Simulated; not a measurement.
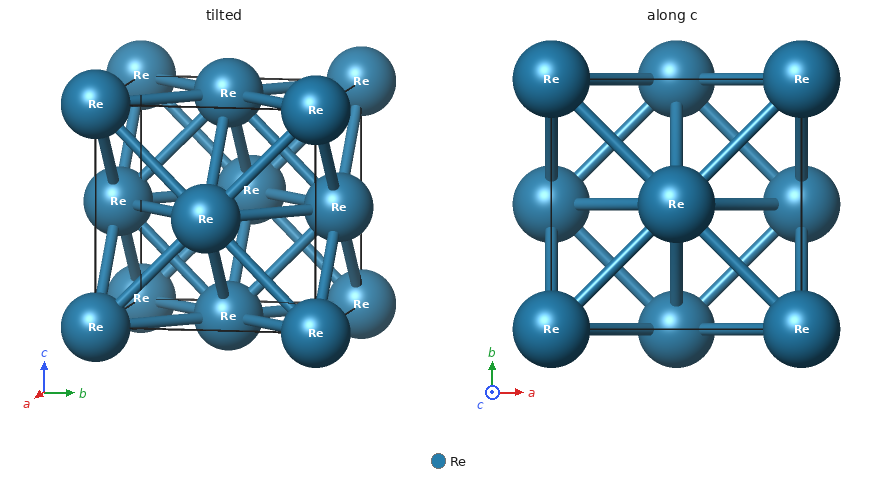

The image is a ball-and-stick drawing of a crystal, viewed slightly off an axis and along the c axis. The lines enclose the conventional unit cell; boundary atoms appear with their images.

What can be read from this drawing?

- The element is rhenium.
- The lattice is face-centred cubic and the space group Fm-3m (No. 225).
- Prototype: face-centred cubic (Cu type).
- The cell holds four atoms.
- Re is linked to twelve Re in a cuboctahedral arrangement.
- The bonds build a three-dimensional framework.

Provenance: a structure as deposited in the Crystallography Open Database. Earlier steps of the study, as a rule a relaxation of our own, may have changed the cell and positions, so they can lie some per cent off the listed ones. It was the input of a calculation with the program.

At this level of theory the run's own cell isn't at rest (stretched, at -19 GPa), so its distances can differ from those at equilibrium, the more so the softer the solid.

A run of the PBEsol single point behind this took 1.6 s (wall time) on one thread of Intel Xeon at 2.5 GHz (Skylake/Cascade Lake), with a peak memory of 0.28 GiB. The host was shared with other jobs. The program was a development build.
